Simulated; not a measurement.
System: Ga.

Input

```
crystal:
  lattice:
    - [-3.0212701001, 3.0212701001, 3.0212701001]
    - [3.0212701001, -3.0212701001, 3.0212701001]
    - [3.0212701001, 3.0212701001, -3.0212701001]
  atoms:
    - { symbol: Ga, position: [0.25, 0.125, 0.875] }
    - { symbol: Ga, position: [0.125, 0.875, 0.25] }
    - { symbol: Ga, position: [0.75, 0.375, 0.625] }
    - { symbol: Ga, position: [0.875, 0.25, 0.125] }
    - { symbol: Ga, position: [0.625, 0.75, 0.375] }
    - { symbol: Ga, position: [0.375, 0.625, 0.75] }
basis:
  ecutwfc: 420
kpoints:
  mp_grid: { grid: [8, 8, 8] }
hamiltonian:
  xc: pbe
scf:
  occupations: { method: gaussian, width: 0.1 }
output:
  forces: true
  stress: true
  eigenvalues: true
  write_density: true
  write_potential: true
  elf: true
  volumetric_format: npy
```

Launched as:

```sh
dft run input.yaml --threads 1 --pin off --max-ram 2560MiB --backend cpu --events-out ev --progress --plain --runs-dir out
```

Below, planes, directions and counts refer to the conventional cell (a = 6.04 Å, b = 6.04 Å, c = 6.04 Å, α = 90.00°, β = 90.00°, γ = 90.00°).

Space group I-43d; a structure from a database of computed crystals, not necessarily the ambient phase; changed on purpose from its base cell (volume × 0.97).

Theory: DFT PBE, scalar-relativistic, plane waves, PAW.

Q: What can the converged valence pseudo-density and electron localisation function tell about the bonding?

A: Ga–Ga (2.83 Å): ρ is about 0.21 e/Å³ halfway; the ELF is about 0.40 at the midpoint.

Q: Does the calculation make it a metal, or give it a gap?

A: It has no gap at the Fermi level in this calculation.

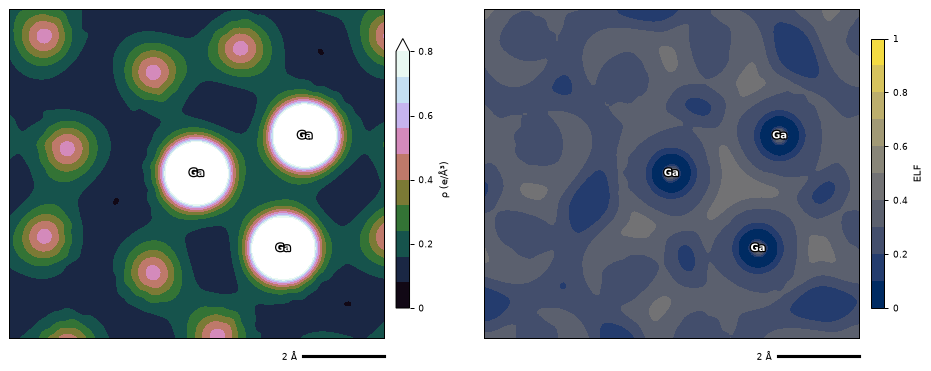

Computed valence pseudo-density and electron localisation function on the (111) plane of the conventional cell, in this order. Atoms just off the plane (Ga, 0.9 Å away) can leave unmarked features too.

In a PAW calculation such maps are meaningful between the atoms, not at the nuclei.

The PBE single point behind this (6 atoms in its input) took 28 s (wall time) on one thread of Intel Xeon at 2.5 GHz (Skylake/Cascade Lake), with a peak memory of 0.41 GiB. The host was shared, and the program was a development build.
